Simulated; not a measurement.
The structure in question:

```xyz
8
Lattice="5.9383 0.0000 0.0000 0.0000 5.9383 0.0000 0.0000 0.0000 5.9383" Properties=species:S:1:pos:R:3 pbc="T T T"
Cu    1.4846    1.4846    4.4537
I     0.0000    0.0000    0.0000
Cu    1.4846    4.4537    1.4846
I     0.0000    2.9691    2.9691
Cu    4.4537    1.4846    1.4846
I     2.9691    0.0000    2.9691
Cu    4.4537    4.4537    4.4537
I     2.9691    2.9691    0.0000
```

### Work out the structure from the coordinates.

Its composition is CuI. Its lattice is face-centred cubic, its space group F-43m (No. 216). Prototype: zinc blende (sphalerite type). The cell comprises 4 formula units: 4 Cu, 4 I. About every Cu there are four I in a tetrahedral arrangement at 2.57 Å. Each I atom has four Cu in a tetrahedral arrangement at 2.57 Å around it. The bonds build a three-dimensional framework.

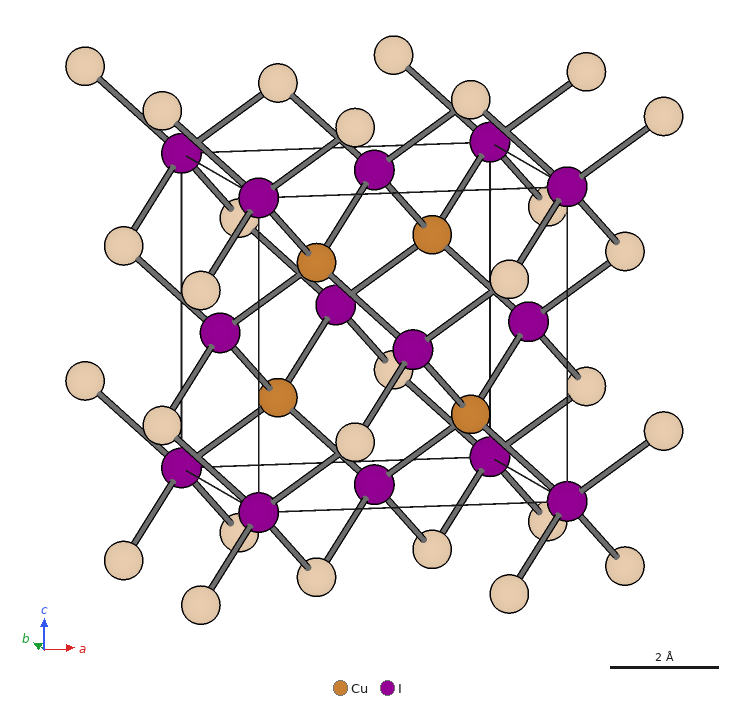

The figure gives a ball-and-stick picture of the atoms, viewed slightly off an axis. Thin lines show the conventional unit cell, with boundary atoms drawn in all their periodic places. Outside the box, the atoms bonded to those within are drawn, in fainter colours.

Its origin is a structure as deposited in the Crystallography Open Database. The structure drawn was relaxed with DFT PBEsol, scalar-relativistic, plane waves, PAW.

Time and hardware: the PBEsol cell relaxation behind this (2 atoms in its input) took 11 s of wall time on one thread of Arm Neoverse V2, with a peak memory of 0.36 GiB. Command: `dft run input.yaml --threads 1 --pin off --max-ram 2560MiB --backend cpu --events-out ev --progress --plain --runs-dir out`. The host was shared with other jobs. The program was a development build.
